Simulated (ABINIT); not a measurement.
## Hubbard response calculation of CrB (part 1 of 2)

System: CrB (4 atoms in the cell).
Method: Kohn-Sham DFT of a periodic cell, LDA, DFT+U, JTH PAW LDA v2.0, spin-polarised (ABINIT 10.8.3).

The structure derives from an entry of the Crystallography Open Database. The run did not end well.

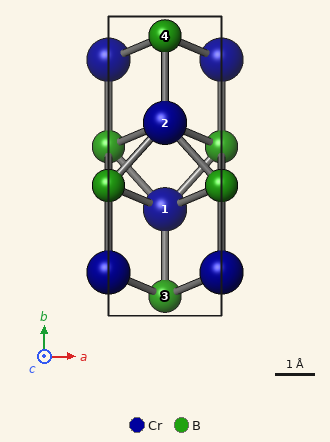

Figure 1. The input geometry (ball-and-stick view of the cell 2 times as large as that of the calculation, set on its symmetry axes, along the c axis; atoms are numbered from 1 in the order of the input). An atom can appear more than once, as a periodic image. Near neighbours in the periodic cell (some may lie outside the picture): Cr has 7 B at 2.18 to 2.28 Å; B has 2 B at 1.79 Å and 7 Cr at 2.18 to 2.28 Å.

Input
```
# Pseudopotentials
pp_dirpath "./"
pseudos "Cr.LDA_PW-JTH.xml, B.LDA_PW-JTH.xml"

# Structure
acell 3*1.0 Angstrom
rprim
     1.4845000000    -3.9290000000     0.0000000000
     1.4845000000     3.9290000000     0.0000000000
     0.0000000000     0.0000000000     2.9320000000
ntypat 2
znucl 24 5
natom 4
typat 1 1 2 2
chkprim 0
chksymtnons 0
tolsym 1.0e-6
xred
   0.1445000000   0.8555000000            1/4
   0.8555000000   0.1445000000            3/4
   0.4350000000   0.5650000000            1/4
   0.5650000000   0.4350000000            3/4

# Plane-wave basis
ecut 17.0
pawecutdg 34.0

# k points
kptopt 2
ngkpt 5 5 4
nshiftk 1
shiftk 0.0 0.0 0.0

# Exchange and correlation
ixc 7

# Bands and occupations
nband 23
occopt 3
tsmear 0.00183747

# Spin
nsppol 2
spinat
     0.0000000000     0.0000000000     3.0000000000
     0.0000000000     0.0000000000     3.0000000000
     0.0000000000     0.0000000000     0.0000000000
     0.0000000000     0.0000000000     0.0000000000
nsym 1

# DFT+U
usepawu 1
lpawu 2 -1
upawu 4.0 0.0 eV
jpawu 0.0 0.0 eV
dmatpuopt 2

# SCF cycle
nstep 120
tolvrs 1.0e-9

# Output
prteig 0
prtebands 0
prtden 0
```

Machine: 1 thread of AMD EPYC (Zen 3), 32 GiB of memory available, shared host.

Launched with:
```bash
abinit gs.abi > log 2>&1
```

What the program printed
```
.Version 10.8.3 of ABINIT
 Symmetries : space group P1 (#  1); Bravais aP (primitive triclinic)
================================================================================
 Values of the parameters that define the memory need of the present run
     intxc =       0    ionmov =       0      iscf =      17    lmnmax =      18
     lnmax =       6     mgfft =      30  mpssoang =       3    mqgrid =    3001
     natom =       4  nloc_mem =       2    nspden =       2   nspinor =       1
    nsppol =       2      nsym =       1    n1xccc =       1    ntypat =       2
    occopt =       3   xclevel =       1
       mpw =         786          nfft =       21600          nkpt =          51
 PAW method is used; the additional fine FFT grid is defined by:
   mgfftf=        45    nfftf =     60750
================================================================================
================================================================================

--------------------------------------------------------------------------------
------------- Echo of variables that govern the present computation ------------
--------------------------------------------------------------------------------
 -outvars: echo values of preprocessed input variables --------
            acell      1.8897261259E+00  1.8897261259E+00  1.8897261259E+00 Bohr
              amu      5.19961000E+01  1.08110000E+01
          chkprim           0
      chksymtnons           0
             ecut      1.70000000E+01 Hartree
                       outvar_i_n : Printing only first  50 k-points.
              ixc           7
                       outvar_i_n : Printing only first  50 k-points.
           kptopt           2
         kptrlatt        5    0    0      0    5    0      0    0    4
          kptrlen      2.21627080E+01
            lpawu           2      -1
            natom           4
            nband          23
            ngfft          30      30      24
          ngfftdg          45      45      30
             nkpt          51
           nspden           2
           nsppol           2
            nstep         120
             nsym           1
           ntypat           2
                       prtocc : prtvol=0, do not print more k-points.
                       1.000000  1.000000  1.000000  1.000000  1.000000  1.000000
                       1.000000  1.000000  1.000000  1.000000  1.000000  1.000000
                       1.000000  1.000000  1.000000  1.000000  1.000000  0.000000
                       0.000000  0.000000  0.000000  0.000000  0.000000
                       1.000000  1.000000  1.000000  1.000000  1.000000  1.000000
                       1.000000  1.000000  1.000000  1.000000  1.000000  1.000000
                       1.000000  1.000000  1.000000  1.000000  1.000000  0.000000
                       0.000000  0.000000  0.000000  0.000000  0.000000
                       1.000000  1.000000  1.000000  1.000000  1.000000  1.000000
                       1.000000  1.000000  1.000000  1.000000  1.000000  1.000000
                       1.000000  1.000000  1.000000  1.000000  1.000000  0.000000
                       0.000000  0.000000  0.000000  0.000000  0.000000
                       1.000000  1.000000  1.000000  1.000000  1.000000  1.000000
                       1.000000  1.000000  1.000000  1.000000  1.000000  1.000000
                       1.000000  1.000000  1.000000  1.000000  1.000000  0.000000
                       0.000000  0.000000  0.000000  0.000000  0.000000
                       1.000000  1.000000  1.000000  1.000000  1.000000  1.000000
                       1.000000  1.000000  1.000000  1.000000  1.000000  1.000000
                       1.000000  1.000000  1.000000  1.000000  1.000000  0.000000
                       0.000000  0.000000  0.000000  0.000000  0.000000
                       1.000000  1.000000  1.000000  1.000000  1.000000  1.000000
                       1.000000  1.000000  1.000000  1.000000  1.000000  1.000000
                       1.000000  1.000000  1.000000  1.000000  1.000000  0.000000
                       0.000000  0.000000  0.000000  0.000000  0.000000
                       1.000000  1.000000  1.000000  1.000000  1.000000  1.000000
                       1.000000  1.000000  1.000000  1.000000  1.000000  1.000000
                       1.000000  1.000000  1.000000  1.000000  1.000000  0.000000
                       0.000000  0.000000  0.000000  0.000000  0.000000
                       1.000000  1.000000  1.000000  1.000000  1.000000  1.000000
                       1.000000  1.000000  1.000000  1.000000  1.000000  1.000000
                       1.000000  1.000000  1.000000  1.000000  1.000000  0.000000
                       0.000000  0.000000  0.000000  0.000000  0.000000
                       1.000000  1.000000  1.000000  1.000000  1.000000  1.000000
                       1.000000  1.000000  1.000000  1.000000  1.000000  1.000000
                       1.000000  1.000000  1.000000  1.000000  1.000000  0.000000
                       0.000000  0.000000  0.000000  0.000000  0.000000
                       1.000000  1.000000  1.000000  1.000000  1.000000  1.000000
                       1.000000  1.000000  1.000000  1.000000  1.000000  1.000000
                       1.000000  1.000000  1.000000  1.000000  1.000000  0.000000
                       0.000000  0.000000  0.000000  0.000000  0.000000
                       1.000000  1.000000  1.000000  1.000000  1.000000  1.000000
                       1.000000  1.000000  1.000000  1.000000  1.000000  1.000000
                       1.000000  1.000000  1.000000  1.000000  1.000000  0.000000
                       0.000000  0.000000  0.000000  0.000000  0.000000
                       1.000000  1.000000  1.000000  1.000000  1.000000  1.000000
                       1.000000  1.000000  1.000000  1.000000  1.000000  1.000000
                       1.000000  1.000000  1.000000  1.000000  1.000000  0.000000
                       0.000000  0.000000  0.000000  0.000000  0.000000
                       1.000000  1.000000  1.000000  1.000000  1.000000  1.000000
                       1.000000  1.000000  1.000000  1.000000  1.000000  1.000000
                       1.000000  1.000000  1.000000  1.000000  1.000000  0.000000
                       0.000000  0.000000  0.000000  0.000000  0.000000
                       1.000000  1.000000  1.000000  1.000000  1.000000  1.000000
                       1.000000  1.000000  1.000000  1.000000  1.000000  1.000000
                       1.000000  1.000000  1.000000  1.000000  1.000000  0.000000
                       0.000000  0.000000  0.000000  0.000000  0.000000
                       1.000000  1.000000  1.000000  1.000000  1.000000  1.000000
                       1.000000  1.000000  1.000000  1.000000  1.000000  1.000000
                       1.000000  1.000000  1.000000  1.000000  1.000000  0.000000
                       0.000000  0.000000  0.000000  0.000000  0.000000
                       1.000000  1.000000  1.000000  1.000000  1.000000  1.000000
                       1.000000  1.000000  1.000000  1.000000  1.000000  1.000000
                       1.000000  1.000000  1.000000  1.000000  1.000000  0.000000
                       0.000000  0.000000  0.000000  0.000000  0.000000
                       1.000000  1.000000  1.000000  1.000000  1.000000  1.000000
                       1.000000  1.000000  1.000000  1.000000  1.000000  1.000000
                       1.000000  1.000000  1.000000  1.000000  1.000000  0.000000
                       0.000000  0.000000  0.000000  0.000000  0.000000
                       1.000000  1.000000  1.000000  1.000000  1.000000  1.000000
                       1.000000  1.000000  1.000000  1.000000  1.000000  1.000000
                       1.000000  1.000000  1.000000  1.000000  1.000000  0.000000
                       0.000000  0.000000  0.000000  0.000000  0.000000
                       1.000000  1.000000  1.000000  1.000000  1.000000  1.000000
                       1.000000  1.000000  1.000000  1.000000  1.000000  1.000000
                       1.000000  1.000000  1.000000  1.000000  1.000000  0.000000
                       0.000000  0.000000  0.000000  0.000000  0.000000
                       1.000000  1.000000  1.000000  1.000000  1.000000  1.000000
                       1.000000  1.000000  1.000000  1.000000  1.000000  1.000000
                       1.000000  1.000000  1.000000  1.000000  1.000000  0.000000
                       0.000000  0.000000  0.000000  0.000000  0.000000
                       1.000000  1.000000  1.000000  1.000000  1.000000  1.000000
                       1.000000  1.000000  1.000000  1.000000  1.000000  1.000000
                       1.000000  1.000000  1.000000  1.000000  1.000000  0.000000
                       0.000000  0.000000  0.000000  0.000000  0.000000
                       1.000000  1.000000  1.000000  1.000000  1.000000  1.000000
                       1.000000  1.000000  1.000000  1.000000  1.000000  1.000000
                       1.000000  1.000000  1.000000  1.000000  1.000000  0.000000
                       0.000000  0.000000  0.000000  0.000000  0.000000
                       1.000000  1.000000  1.000000  1.000000  1.000000  1.000000
                       1.000000  1.000000  1.000000  1.000000  1.000000  1.000000
                       1.000000  1.000000  1.000000  1.000000  1.000000  0.000000
                       0.000000  0.000000  0.000000  0.000000  0.000000
                       1.000000  1.000000  1.000000  1.000000  1.000000  1.000000
                       1.000000  1.000000  1.000000  1.000000  1.000000  1.000000
                       1.000000  1.000000  1.000000  1.000000  1.000000  0.000000
                       0.000000  0.000000  0.000000  0.000000  0.000000
                       1.000000  1.000000  1.000000  1.000000  1.000000  1.000000
                       1.000000  1.000000  1.000000  1.000000  1.000000  1.000000
                       1.000000  1.000000  1.000000  1.000000  1.000000  0.000000
                       0.000000  0.000000  0.000000  0.000000  0.000000
                       1.000000  1.000000  1.000000  1.000000  1.000000  1.000000
                       1.000000  1.000000  1.000000  1.000000  1.000000  1.000000
                       1.000000  1.000000  1.000000  1.000000  1.000000  0.000000
                       0.000000  0.000000  0.000000  0.000000  0.000000
                       1.000000  1.000000  1.000000  1.000000  1.000000  1.000000
                       1.000000  1.000000  1.000000  1.000000  1.000000  1.000000
                       1.000000  1.000000  1.000000  1.000000  1.000000  0.000000
                       0.000000  0.000000  0.000000  0.000000  0.000000
                       1.000000  1.000000  1.000000  1.000000  1.000000  1.000000
                       1.000000  1.000000  1.000000  1.000000  1.000000  1.000000
                       1.000000  1.000000  1.000000  1.000000  1.000000  0.000000
                       0.000000  0.000000  0.000000  0.000000  0.000000
                       1.000000  1.000000  1.000000  1.000000  1.000000  1.000000
                       1.000000  1.000000  1.000000  1.000000  1.000000  1.000000
                       1.000000  1.000000  1.000000  1.000000  1.000000  0.000000
                       0.000000  0.000000  0.000000  0.000000  0.000000
                       1.000000  1.000000  1.000000  1.000000  1.000000  1.000000
                       1.000000  1.000000  1.000000  1.000000  1.000000  1.000000
                       1.000000  1.000000  1.000000  1.000000  1.000000  0.000000
                       0.000000  0.000000  0.000000  0.000000  0.000000
                       1.000000  1.000000  1.000000  1.000000  1.000000  1.000000
                       1.000000  1.000000  1.000000  1.000000  1.000000  1.000000
                       1.000000  1.000000  1.000000  1.000000  1.000000  0.000000
                       0.000000  0.000000  0.000000  0.000000  0.000000
                       1.000000  1.000000  1.000000  1.000000  1.000000  1.000000
                       1.000000  1.000000  1.000000  1.000000  1.000000  1.000000
                       1.000000  1.000000  1.000000  1.000000  1.000000  0.000000
                       0.000000  0.000000  0.000000  0.000000  0.000000
                       1.000000  1.000000  1.000000  1.000000  1.000000  1.000000
                       1.000000  1.000000  1.000000  1.000000  1.000000  1.000000
                       1.000000  1.000000  1.000000  1.000000  1.000000  0.000000
                       0.000000  0.000000  0.000000  0.000000  0.000000
                       1.000000  1.000000  1.000000  1.000000  1.000000  1.000000
                       1.000000  1.000000  1.000000  1.000000  1.000000  1.000000
                       1.000000  1.000000  1.000000  1.000000  1.000000  0.000000
                       0.000000  0.000000  0.000000  0.000000  0.000000
                       1.000000  1.000000  1.000000  1.000000  1.000000  1.000000
                       1.000000  1.000000  1.000000  1.000000  1.000000  1.000000
                       1.000000  1.000000  1.000000  1.000000  1.000000  0.000000
                       0.000000  0.000000  0.000000  0.000000  0.000000
                       1.000000  1.000000  1.000000  1.000000  1.000000  1.000000
                       1.000000  1.000000  1.000000  1.000000  1.000000  1.000000
                       1.000000  1.000000  1.000000  1.000000  1.000000  0.000000
                       0.000000  0.000000  0.000000  0.000000  0.000000
                       1.000000  1.000000  1.000000  1.000000  1.000000  1.000000
                       1.000000  1.000000  1.000000  1.000000  1.000000  1.000000
                       1.000000  1.000000  1.000000  1.000000  1.000000  0.000000
                       0.000000  0.000000  0.000000  0.000000  0.000000
                       1.000000  1.000000  1.000000  1.000000  1.000000  1.000000
                       1.000000  1.000000  1.000000  1.000000  1.000000  1.000000
                       1.000000  1.000000  1.000000  1.000000  1.000000  0.000000
                       0.000000  0.000000  0.000000  0.000000  0.000000
                       1.000000  1.000000  1.000000  1.000000  1.000000  1.000000
                       1.000000  1.000000  1.000000  1.000000  1.000000  1.000000
                       1.000000  1.000000  1.000000  1.000000  1.000000  0.000000
                       0.000000  0.000000  0.000000  0.000000  0.000000
                       1.000000  1.000000  1.000000  1.000000  1.000000  1.000000
                       1.000000  1.000000  1.000000  1.000000  1.000000  1.000000
                       1.000000  1.000000  1.000000  1.000000  1.000000  0.000000
                       0.000000  0.000000  0.000000  0.000000  0.000000
                       1.000000  1.000000  1.000000  1.000000  1.000000  1.000000
                       1.000000  1.000000  1.000000  1.000000  1.000000  1.000000
                       1.000000  1.000000  1.000000  1.000000  1.000000  0.000000
                       0.000000  0.000000  0.000000  0.000000  0.000000
                       1.000000  1.000000  1.000000  1.000000  1.000000  1.000000
                       1.000000  1.000000  1.000000  1.000000  1.000000  1.000000
                       1.000000  1.000000  1.000000  1.000000  1.000000  0.000000
                       0.000000  0.000000  0.000000  0.000000  0.000000
                       1.000000  1.000000  1.000000  1.000000  1.000000  1.000000
                       1.000000  1.000000  1.000000  1.000000  1.000000  1.000000
                       1.000000  1.000000  1.000000  1.000000  1.000000  0.000000
                       0.000000  0.000000  0.000000  0.000000  0.000000
                       1.000000  1.000000  1.000000  1.000000  1.000000  1.000000
                       1.000000  1.000000  1.000000  1.000000  1.000000  1.000000
                       1.000000  1.000000  1.000000  1.000000  1.000000  0.000000
                       0.000000  0.000000  0.000000  0.000000  0.000000
                       1.000000  1.000000  1.000000  1.000000  1.000000  1.000000
                       1.000000  1.000000  1.000000  1.000000  1.000000  1.000000
                       1.000000  1.000000  1.000000  1.000000  1.000000  0.000000
                       0.000000  0.000000  0.000000  0.000000  0.000000
                       1.000000  1.000000  1.000000  1.000000  1.000000  1.000000
                       1.000000  1.000000  1.000000  1.000000  1.000000  1.000000
                       1.000000  1.000000  1.000000  1.000000  1.000000  0.000000
                       0.000000  0.000000  0.000000  0.000000  0.000000
                       1.000000  1.000000  1.000000  1.000000  1.000000  1.000000
                       1.000000  1.000000  1.000000  1.000000  1.000000  1.000000
                       1.000000  1.000000  1.000000  1.000000  1.000000  0.000000
                       0.000000  0.000000  0.000000  0.000000  0.000000
                       1.000000  1.000000  1.000000  1.000000  1.000000  1.000000
                       1.000000  1.000000  1.000000  1.000000  1.000000  1.000000
                       1.000000  1.000000  1.000000  1.000000  1.000000  0.000000
                       0.000000  0.000000  0.000000  0.000000  0.000000
                       1.000000  1.000000  1.000000  1.000000  1.000000  1.000000
                       1.000000  1.000000  1.000000  1.000000  1.000000  1.000000
                       1.000000  1.000000  1.000000  1.000000  1.000000  0.000000
                       0.000000  0.000000  0.000000  0.000000  0.000000
                       1.000000  1.000000  1.000000  1.000000  1.000000  1.000000
                       1.000000  1.000000  1.000000  1.000000  1.000000  1.000000
                       1.000000  1.000000  1.000000  1.000000  1.000000  0.000000
                       0.000000  0.000000  0.000000  0.000000  0.000000
                       prtocc : prtvol=0, do not print more k-points.
           occopt           3
        pawecutdg      3.40000000E+01 Hartree
           prtden           0
        prtebands           0
           prteig           0
            rprim      1.4845000000E+00 -3.9290000000E+00  0.0000000000E+00
                       1.4845000000E+00  3.9290000000E+00  0.0000000000E+00
```

Run time: the ABINIT run behind this (4 atoms in its input) lasted 11 min of wall time on one thread of AMD EPYC 7R43 (Zen 3). The machine was shared, so the time is rough.
